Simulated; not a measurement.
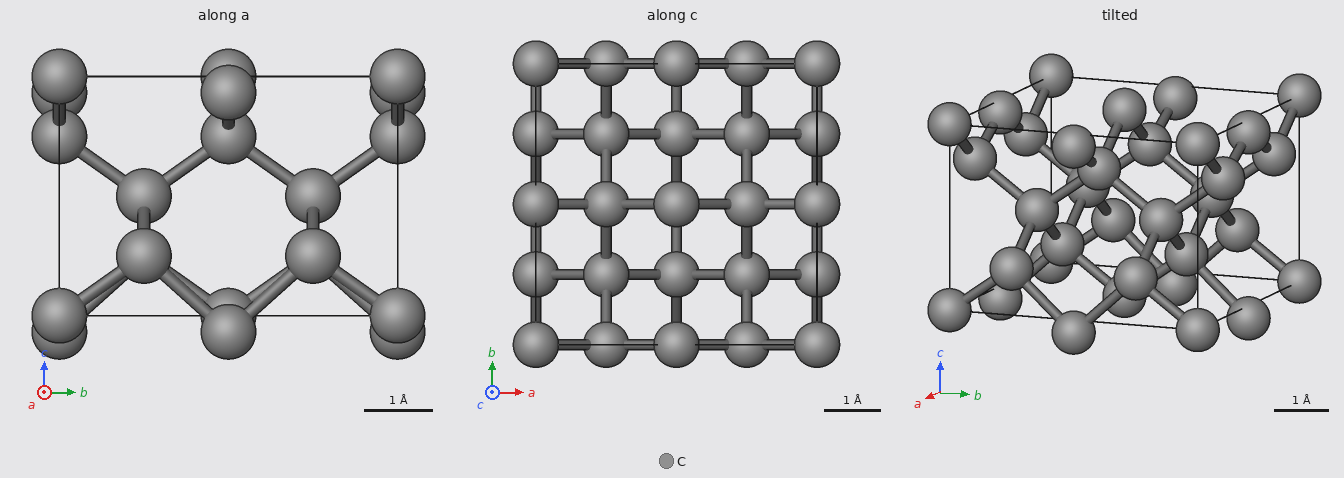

The crystal in a ball-and-stick representation, seen along the a axis, along the c axis and slightly off an axis. The edges of the conventional unit cell are marked.

Question: Give the number of atoms in the outlined cell.

Answer: 16 (carbon), counting shared atoms by their share.

Question: Lattice type?

Answer: Base-centred orthorhombic.

Question: Space group?

Answer: Cmm2 (No. 35), with C on 2b, C on 2a, C on 4c, C on 4d and C on 4e.

Question: Describe the environment of the C atoms.

Answer: Four C in a distorted tetrahedral arrangement at about 1.4 to 1.7 Å.

Question: What kind of network do the bonds form?

Answer: The bonds build a three-dimensional framework.

The initial geometry was a structure as deposited in the Crystallography Open Database. The cell was then strained or its atoms displaced on purpose. It went into a calculation with the program.

At this level of theory the cell isn't at rest (compressed, at 8 GPa and force components up to 10.1 eV/Å), so its distances can differ from those at equilibrium, the more so the softer the solid.

Timing: the PBE single point behind this (8 atoms in its input) took 1.2 s of wall time on 2 threads of Intel Xeon 6975P-C (Granite Rapids), with a peak memory of 0.37 GiB. Command: `dft run input.yaml --threads 2 --pin off --max-ram 5120MiB --backend cpu --events-out ev --progress --plain --runs-dir out`. The host was shared with other jobs. The program was a development build.
